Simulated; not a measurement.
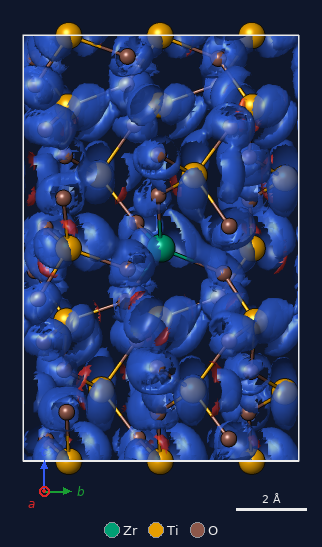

*Zr on a titanium site in TiO2 (54-site supercell, charge −1 at the neutral defect's positions). Change of density from the neutral defect, for each electron added, positive where density is gained: blue surfaces at +0.002 and red ones at −0.002 1/Å³, in the supercell (defect at the centre) seen along the a axis (the regions close to the nuclei are left out). Cores are masked to 1.0 Å (Zr), 1.0 Å (Ti) and 0.6 Å (O).*

Host space group P3_121; k mesh 3×3×1, Gaussian smearing of 0.05 eV; spin-polarised; the charge is compensated by a uniform background, with no correction for the cell's size. Periodic copies of the defect are only 9.2 Å apart, so its states may overlap. The defect started at one place with small seeded moments; other sites and spin states weren't tried.

Theory: DFT PBE, scalar-relativistic, plane waves, PAW.

In a PAW calculation such maps are meaningful between the atoms, not at the nuclei.

> Where does the charge come from or go?

The map is the change of the whole density, so it holds the host's screening as well as the carrier: under 10 % of it stands above the even share that like atoms far from the site hold, and about 10 % lies on the five atoms within 2.0 Å of the site, out of 54. Shares are sums over atomic cells sized by the Bader volumes. The moment goes from 0.0 to 0.7 μB; a value that isn't whole means levels partly filled, by the smearing or over the k-points. The charged cell has no gap at its Fermi level and the moment changes by less than the charge: the charge is exchanged largely with partly filled bands or levels, so in this small cell it isn't a clean charge state of the defect, whatever the isolated defect does.

Run times: 10 min (charged defect), 23 s (perfect supercell) and 5.6 min (neutral defect), on 8 threads of Arm Neoverse N1, with other jobs on the host.
